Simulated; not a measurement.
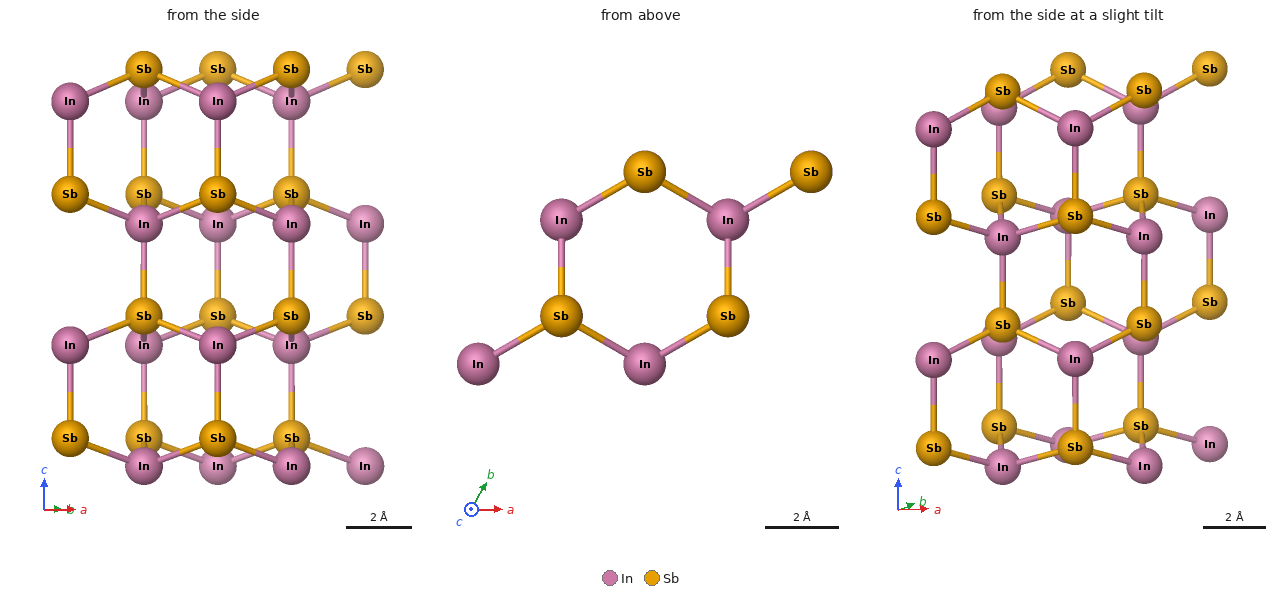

A ball-and-stick picture of a periodic slab, seen from the side, from above and from the side at a slight tilt. The surface normal points up in side views; the vacuum is left out. 2×2 cells are drawn in the plane, with atoms at the edges repeated.

The cell holds 4 In, 4 Sb. The slab was cut from bulk InSb (Cmc2_1).

**Which species face the vacuum on either side?**

The top face ends in Sb, the bottom face in In. The faces differ, so the slab can carry a dipole.

**How far apart are the outermost atoms along the normal?**

About 12 Å from the lowest to the highest atom.

**Count the planes and say what each contains, starting at the top.**

Eight planes: Sb / In / Sb / In / Sb / In / Sb / In.

**Which (hkl) is this?**

(0 0 1).

Method used: DFT PBEsol, scalar-relativistic, plane waves, PAW. It ran with a 420 eV plane-wave basis, a 9×9×1 sampling of the Brillouin zone, Gaussian smearing of 0.1 eV, no spin polarisation.

**What is the work function on either side?**

5.41 eV at the top and 3.56 eV at the bottom.

Its origin is a structure based on an entry of the Materials Project, from which, or from its relaxed cell, a slab was cut. The atoms were relaxed in a fixed cell with DFT PBEsol, scalar-relativistic, plane waves, PAW.

Cost: the PBEsol relaxation behind this (8 atoms in its input) needed 8.7 min of wall time on one thread of Intel Xeon Platinum 8259CL (Skylake/Cascade Lake), with a peak memory of 1.1 GiB. Command: `dft run input.yaml --threads 1 --pin off --max-ram 2560MiB --backend cpu --events-out ev --progress --plain --runs-dir out`. The host was shared with other jobs. The program was a development build.
